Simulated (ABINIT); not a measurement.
# HfN (P1) in ABINIT: single point with PBEsol

Aim: the single point of HfN with PBEsol.

All numbers are computed with ABINIT 10.8.3 (patched build); they aren't measurements. Logs are shortened: lines on timing, memory, paths and dates and some standing lists are left out, and cuts for length are marked. The log counts tension as positive stress, the text compression.

## 1. The crystal as given

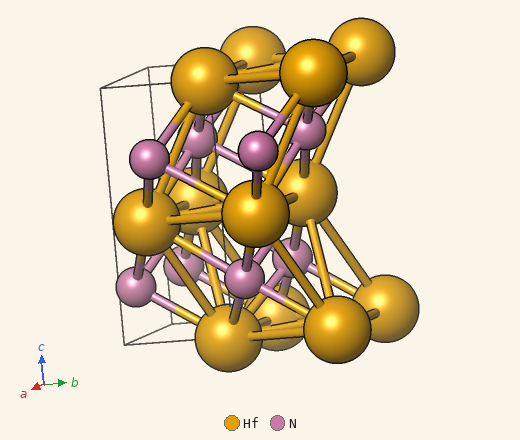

The structure, seen slightly off an axis (hafnium amber, nitrogen pink).

## 2. Single point, PBEsol

Contents of run.abi:

```
pp_dirpath "./"
pseudos "Hf.GGA_PBE-dft.xml, N.GGA_PBE-dft.xml"

acell 6.0371239947 6.0371239947 10.4566054904
rprim
     0.0000000000    -0.7071067812    -0.7071067812
    -0.7071067812     0.0000000000    -0.7071067812
     0.4082482905     0.4082482905    -0.8164965809
ntypat 2
znucl 72 7
natom 4
typat 1 1 2 2
xred
     0.4816061000     0.5309418000     0.5017902700
     0.0183939000     0.9690582000     0.9982097300
     0.7589356900     0.7342945700     0.7622343900
     0.2410643100     0.2657054300     0.2377656100
chkprim 0
chksymtnons 0
tolsym 1.0e-6

ecut 14.0
pawecutdg 28.0
pawxcdev 0
pawovlp 30

kptopt 1
ngkpt 8 8 4
nshiftk 1
shiftk 0.0 0.0 0.0

ixc -116133

nband 38
occopt 3
tsmear 0.05 eV

nstep 100
tolvrs 1.0e-9

iomode 3
prtwf 0
prtden 0
prteig 0
prtebands 0
enunit 1
```

Potentials or basis: unnamed-code PAW PBE default generated set, frozen core.

Run with:

```
$ abinit run.abi > log 2>&1
```

run.abo:

```text
[... set-up lines left out ...]
 ETOT  1  -634.47576819978    -6.345E+02 5.513E+00 3.100E+01
 ETOT  2  -638.43025365701    -3.954E+00 3.734E-01 2.110E+01
 ETOT  3  -638.26201611223     1.682E-01 2.244E-01 4.232E+00
 ETOT  4  -638.27416948798    -1.215E-02 6.444E-02 1.176E+00
 ETOT  5  -638.26205329199     1.212E-02 7.017E-02 6.432E-02
 ETOT  6  -638.26099650857     1.057E-03 3.995E-02 2.649E-02
 ETOT  7  -638.26204686688    -1.050E-03 2.891E-02 4.415E-02
 ETOT  8  -638.26214743458    -1.006E-04 2.989E-02 2.175E-02
 ETOT  9  -638.26208943821     5.800E-05 1.091E-02 5.889E-03
 ETOT 10  -638.26206050484     2.893E-05 6.267E-03 7.951E-04
 ETOT 11  -638.26206008568     4.192E-07 7.578E-03 2.062E-04
 ETOT 12  -638.26206003905     4.663E-08 5.667E-03 6.534E-05
 ETOT 13  -638.26206006837    -2.932E-08 3.946E-03 3.926E-05
 ETOT 14  -638.26205938246     6.859E-07 8.564E-03 2.009E-05
 ETOT 15  -638.26205935167     3.080E-08 3.706E-03 3.638E-06
 ETOT 16  -638.26205941290    -6.123E-08 9.243E-03 4.434E-06
 ETOT 17  -638.26205941467    -1.776E-09 3.113E-03 4.631E-06
 ETOT 18  -638.26205946004    -4.537E-08 6.980E-03 6.789E-06
 ETOT 19  -638.26205943808     2.196E-08 3.310E-03 5.145E-06
 ETOT 20  -638.26205938089     5.719E-08 4.052E-03 5.174E-07
 ETOT 21  -638.26205938976    -8.862E-09 4.127E-03 5.673E-07
 ETOT 22  -638.26205939221    -2.455E-09 2.144E-03 3.387E-07
 ETOT 23  -638.26205938973     2.478E-09 4.012E-03 3.167E-08
 ETOT 24  -638.26205939048    -7.448E-10 1.813E-03 7.268E-09
 ETOT 25  -638.26205939052    -4.604E-11 3.112E-03 8.435E-09
 ETOT 26  -638.26205939096    -4.393E-10 1.285E-03 6.813E-09
 ETOT 27  -638.26205939088     8.549E-11 2.012E-03 3.951E-09
 ETOT 28  -638.26205939094    -6.230E-11 1.315E-03 4.690E-09
 ETOT 29  -638.26205939091     3.342E-11 1.128E-03 3.377E-09
 ETOT 30  -638.26205939088     3.126E-11 1.260E-03 2.161E-09
 ETOT 31  -638.26205939088    -1.478E-12 1.038E-03 6.728E-10

 At SCF step   31       nres2   =  6.73E-10 < tolvrs=  1.00E-09 =>converged.

 Cartesian components of stress tensor (hartree/bohr^3)
  sigma(1 1)=  4.83649153E-05  sigma(3 2)=  2.01896815E-05
  sigma(2 2)=  1.17409588E-04  sigma(3 1)=  2.00921940E-05
  sigma(3 3)=  1.16100395E-04  sigma(2 1)= -1.46797288E-05

--- !ResultsGS
iteration_state: {dtset: 1, }
comment   : Summary of ground state results
lattice_vectors:
- [  0.0000000,  -4.2688913,  -4.2688913, ]
- [ -4.2688913,   0.0000000,  -4.2688913, ]
- [  4.2688913,   4.2688913,  -8.5377826, ]
lattice_lengths: [   6.03712,    6.03712,   10.45661, ]
lattice_angles: [ 73.221,  73.221,  60.000, ] # degrees, (23, 13, 12)
lattice_volume:   3.1117542E+02
convergence: {deltae: -1.478E-12, res2:  6.728E-10, residm:  1.038E-03, diffor: null, }
etotal    :  -6.38262059E+02
entropy   :   0.00000000E+00
fermie    :   3.99705501E-01
cartesian_stress_tensor: # hartree/bohr^3
- [  4.83649153E-05,  -1.46797288E-05,   2.00921940E-05, ]
- [ -1.46797288E-05,   1.17409588E-04,   2.01896815E-05, ]
- [  2.00921940E-05,   2.01896815E-05,   1.16100395E-04, ]
pressure_GPa:  -2.7643E+00
xred      :
- [  4.8161E-01,   5.3094E-01,   5.0179E-01, Hf]
- [  1.8394E-02,   9.6906E-01,   9.9821E-01, Hf]
- [  7.5894E-01,   7.3429E-01,   7.6223E-01,  N]
- [  2.4106E-01,   2.6571E-01,   2.3777E-01,  N]
cartesian_forces: # hartree/bohr
- [  9.49069912E-03,  -9.28486007E-03,   6.59481657E-03, ]
- [ -1.38900395E-02,   7.98715317E-03,  -7.93733534E-03, ]
- [ -1.50628207E-02,  -6.39383006E-04,   1.06471152E-02, ]
- [  1.94621610E-02,   1.93708991E-03,  -9.30459639E-03, ]
force_length_stats: {min:   1.48247631E-02, max:   2.16587983E-02, mean:   1.82053666E-02, }
...

 Integrated electronic density in atomic spheres:
 ------------------------------------------------
 Atom  Sphere_radius  Integrated_density
    1        2.63806         24.36833730
    2        2.63806         24.53421129
    3        1.93319          5.04980371
    4        1.93319          5.03487549

================================================================================

 ----iterations are completed or convergence reached----

 Mean square residual over all n,k,spin=   13.763E-07; max=  10.378E-04
 reduced coordinates (array xred) for    4 atoms
       0.481606100000      0.530941800000      0.501790270000
       0.018393900000      0.969058200000      0.998209730000
       0.758935690000      0.734294570000      0.762234390000
       0.241064310000      0.265705430000      0.237765610000
 rms dE/dt=  8.0403E-02; max dE/dt=  1.5793E-01; dE/dt below (all hartree)
    1      -0.011483166560      0.068667847467      0.055426277161
    2       0.000213003671     -0.093178161593     -0.042568592325
    3       0.042722257610     -0.018849637695      0.157933626996
    4      -0.031450747634      0.043362068642     -0.170791826524

 cartesian coordinates (angstrom) at end:
    1     -0.06585330614907     0.04559604007709    -4.55443414281969
    2      0.06585330638015     2.21340395865743    -6.74056584932967
    3      0.06311605345561     0.00745176341248    -6.81698212665692
    4     -0.06311605330156    -0.00745176325844    -2.21901786711162

 cartesian forces (hartree/bohr) at end:
    1      0.00949069912410    -0.00928486007100     0.00659481657192
    2     -0.01389003947988     0.00798715316639    -0.00793733533703
    3     -0.01506282065956    -0.00063938300647     0.01064711515047
    4      0.01946216101534     0.00193708991108    -0.00930459638537
 frms,max,avg= 1.0603713E-02 1.9462161E-02   8.079E-08  3.571E-08  4.318E-08 h/b

 cartesian forces (eV/Angstrom) at end:
    1      0.48803137108786    -0.47744670140291     0.33911910298532
    2     -0.71425454786743     0.41071592934448    -0.40815419355959
    3     -0.77456138086515    -0.03287839612424     0.54749667406698
    4      1.00078455764471     0.09960916818267    -0.47846158349271
 frms,max,avg= 5.4526483E-01 1.0007846E+00   4.154E-06  1.836E-06  2.220E-06 e/A
 length scales=  6.037123994700  6.037123994700 10.456605490400 bohr
              =  3.194708435224  3.194708435224  5.533397325169 angstroms
 Fermi (or HOMO) energy (eV) =  10.87654   Average Vxc (eV)= -13.16455
 Eigenvalues (   eV  ) for nkpt= 132  k points:
 kpt#   1, nband= 38, wtk=  0.00391, kpt=  0.0000  0.0000  0.0000 (reduced coord)
 -51.75925  -51.66055  -21.13347  -20.24489  -20.24015  -20.16316  -20.14995  -20.13575
  -6.55150   -3.97289   -1.68766   -1.68611   -1.68087   -1.66035   -1.63075   -1.62941
  -1.58343   -1.54961   -1.54390   -1.54229   -1.49980   -1.49898   -1.47794   -1.36334
   1.99532    4.68388    4.70094    7.94994    7.96706    8.00428   10.43580   10.54171
  10.58032   12.56982   12.66032   12.82427   14.35983   14.59313
 prteigrs : prtvol=0 or 1, do not print more k-points.

--- !EnergyTerms
iteration_state     : {dtset: 1, }
comment             : Components of total free energy in Hartree
kinetic             :  4.09544492148344E+01
hartree             :  1.64973634189605E+02
xc                  : -2.63823131615412E+01
Ewald energy        : -4.09349888871648E+02
psp_core            :  2.91290313425115E+01
local_psp           : -3.76435933002217E+02
PAW spherical_terms : -6.11507012028880E+01
internal            : -6.38261721491343E+02
'-kT*entropy'       : -3.31707323878726E-04
total_energy        : -6.38262053198667E+02
total_energy_eV     : -1.73679952557418E+04
...

--- !EnergyTermsDC
iteration_state     : {dtset: 1, }
comment             : '"Double-counting" decomposition of free energy'
band_energy         : -1.60078083644614E+01
Ewald energy        : -4.09349888871648E+02
psp_core            :  2.91290313425115E+01
xc_dc               : -1.66039696039443E+02
PAW spherical_terms : -7.59933657505123E+01
internal            : -6.38261727683553E+02
'-kT*entropy'       : -3.31707323878726E-04
total_energy_dc     : -6.38262059390877E+02
total_energy_dc_eV  : -1.73679954242404E+04
...

--- !EnergyTermsWithPAWCore
iteration_state     : {dtset: 1, }
comment             : 'Components of total free energy, including PAW core contributions'
Total energy        : -2.78008656838143E+04
Total energy DC     : -2.78008656900065E+04
Total energy (eV)   : -7.56500094094910E+05
Total energy DC (eV): -7.56500094263408E+05
...

 Cartesian components of stress tensor (hartree/bohr^3)
  sigma(1 1)=  4.83649153E-05  sigma(3 2)=  2.01896815E-05
  sigma(2 2)=  1.17409588E-04  sigma(3 1)=  2.00921940E-05
  sigma(3 3)=  1.16100395E-04  sigma(2 1)= -1.46797288E-05

-Cartesian components of stress tensor (GPa)         [Pressure= -2.7643E+00 GPa]
- sigma(1 1)=  1.42294493E+00  sigma(3 2)=  5.94000936E-01
- sigma(2 2)=  3.45430935E+00  sigma(3 1)=  5.91132756E-01
- sigma(3 3)=  3.41579155E+00  sigma(2 1)= -4.31892533E-01

== END DATASET(S) ==============================================================
================================================================================

 -outvars: echo values of variables after computation  --------
            acell      6.0371239947E+00  6.0371239947E+00  1.0456605490E+01 Bohr
           etotal     -6.3826205939E+02
            fcart      9.4906991241E-03 -9.2848600710E-03  6.5948165719E-03
                      -1.3890039480E-02  7.9871531664E-03 -7.9373353370E-03
                      -1.5062820660E-02 -6.3938300647E-04  1.0647115150E-02
                       1.9462161015E-02  1.9370899111E-03 -9.3045963854E-03
            rprim      0.0000000000E+00 -7.0710678120E-01 -7.0710678120E-01
                      -7.0710678120E-01  0.0000000000E+00 -7.0710678120E-01
                       4.0824829050E-01  4.0824829050E-01 -8.1649658090E-01
           strten      4.8364915291E-05  1.1740958849E-04  1.1610039500E-04
                       2.0189681462E-05  2.0092193990E-05 -1.4679728810E-05
           xangst     -6.5853306149E-02  4.5596040077E-02 -4.5544341428E+00
                       6.5853306380E-02  2.2134039587E+00 -6.7405658493E+00
                       6.3116053456E-02  7.4517634125E-03 -6.8169821267E+00
                      -6.3116053302E-02 -7.4517632584E-03 -2.2190178671E+00
             xred      4.8160610000E-01  5.3094180000E-01  5.0179027000E-01
                       1.8393900000E-02  9.6905820000E-01  9.9820973000E-01
                       7.5893569000E-01  7.3429457000E-01  7.6223439000E-01
                       2.4106431000E-01  2.6570543000E-01  2.3776561000E-01
 Calculation completed.
```

It took 9.3 min on 1 thread of Intel Xeon Platinum 8488C (Sapphire Rapids), shared host; peak memory 0.36 GiB.

What came out:

```
Free energy            : -17367.9954 eV
Largest force          : 1.114 eV/Å
Band gap on the k mesh : none (metal or under the smearing width)
```

Forces in eV/Å, atoms in the order of the input:
```
Hf   0.488 -0.477  0.339
Hf  -0.714  0.411 -0.408
N   -0.775 -0.033  0.547
N    1.001  0.100 -0.478
```

Caveat: the cutoff is too short for stress, so the log's stress isn't used; the PAW data sets were made with another functional, which shifts forces and pressure a little; the atomic spheres overlap.
